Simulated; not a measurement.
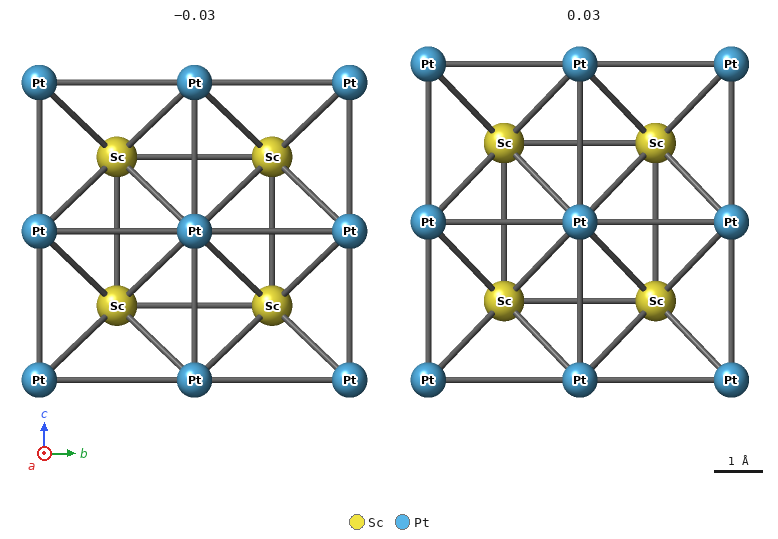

A crystal of ScPt (set up in Pm-3m), under uniaxial strain along c (a, b relaxed, atoms fixed by symmetry), with energies (extrapolated to zero smearing) counted from the relaxed crystal, which is the row at zero. The picture shows the first and the last member. A ball-and-stick model of the cell of the calculation, repeated 1 × 2 × 2 with one cell outlined, seen along the a axis.

Computed with an electronic-structure code: DFT PBEsol, scalar-relativistic, plane waves, PAW. Settings: plane-wave cutoff 420 eV; k-point mesh 16 × 16 × 16; occupations gaussian; smearing width 0.1 eV; no spin polarisation; force threshold 0.008 eV/Å.

| strain | energy (meV/atom) | a (Å) | c (Å) |
| --- | --- | --- | --- |
| −0.03 | 5.77 | 3.299 | 3.162 |
| −0.02 | ? | ? | ? |
| −0.01 | 0.56 | 3.271 | 3.228 |
| 0.0 | 0.00 | 3.260 | 3.260 |
| 0.01 | 0.37 | 3.246 | 3.293 |
| 0.02 | 1.68 | 3.234 | 3.325 |
| 0.03 | 4.21 | 3.222 | 3.358 |

Question: One row is withheld. What does the calculation give there?

Answer: A parabola through three neighbouring rows (−0.03, −0.01, 0.0) gives, with Lagrange weights, (0.3333)(5.77) + (1.0000)(0.56) + (−0.3333)(0.00) = 2.48 meV/atom. The calculation gives 2.71 meV/atom (a = 3.284 Å, c = 3.195 Å). The estimate is 0.23 meV/atom too low. From the first member to the last: Sc–Sc 3.162 → 3.358 Å, Pt–Pt 3.162 → 3.358 Å, Sc–Sc 3.299 → 3.222 Å.

The whole series:

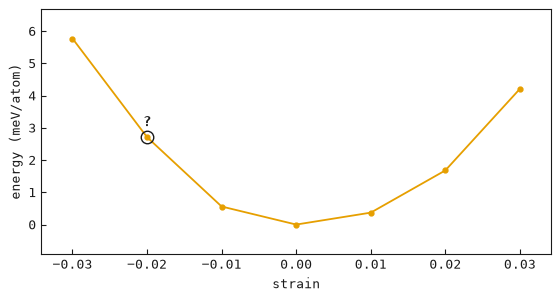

Whether another phase lies lower wasn't checked.

Wall time of the runs with 2 atoms in the input, where recorded: PBEsol single point, 5.2 s; PBEsol cell relaxation (6 runs), 60 to 80 s each. They ran on one thread of Arm Neoverse V1. Launch command: `dft run input.yaml --threads 1 --pin off --max-ram 2560MiB --backend cpu --events-out ev --progress --plain --runs-dir out`. The times give a sense of scale, and aren't a controlled comparison. The hosts were shared, and the program was a development build.
